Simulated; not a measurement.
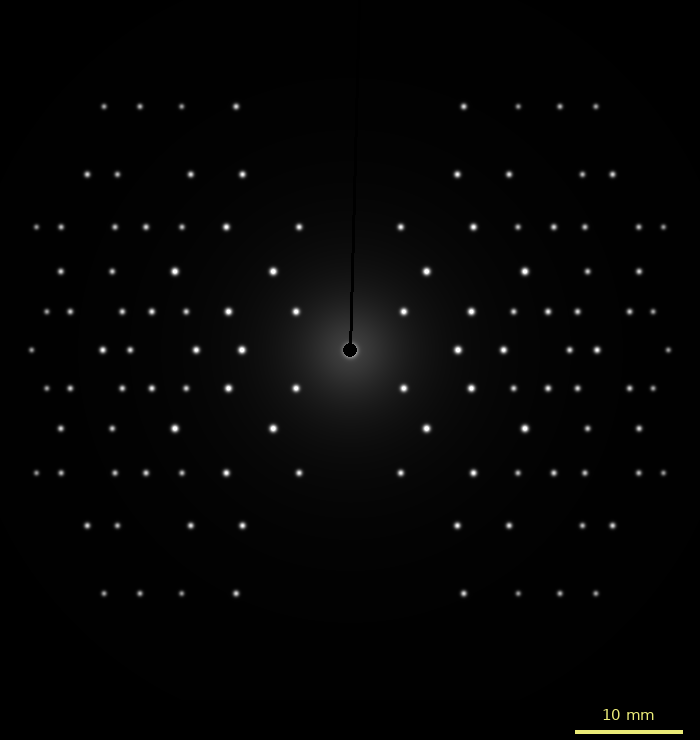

Simulated X-ray rotation photograph: Mo Kα radiation (λ = 0.7107 Å), cylindrical film of radius 28.65 mm unrolled, rotation axis vertical and normal to the beam, kinematic intensities without Lorentz or polarisation factors, the film spanning ±63° about the beam; spots down to d = 0.70 Å.

### Measure the layer lines and find the identity period along the axis.

The first layer line lies 3.6 mm from the equator, so tan ν = 0.126, sin ν = 0.125 and the period is λ/sin ν = 5.69 Å. Further lines follow at 7.4, 11.6, 16.5, 22.9 mm.

The crystal is GaAs, space group F-43m (No. 216), a = 5.69 Å. Structure: a calculation's input that goes back to an entry of the Crystallography Open Database (an earlier step may have relaxed or displaced it).

### About which axis was it rotated?

About [001] (or an equivalent direction), whose length in the conventional cell is 5.690 Å.

The PBEsol single point behind this (2 atoms in its input) needed 5.9 s of wall time on 4 threads of Intel Xeon at 2.5 GHz (Skylake/Cascade Lake), with a peak memory of 0.39 GiB. The host was shared, so the time is rough. The program was a development build.
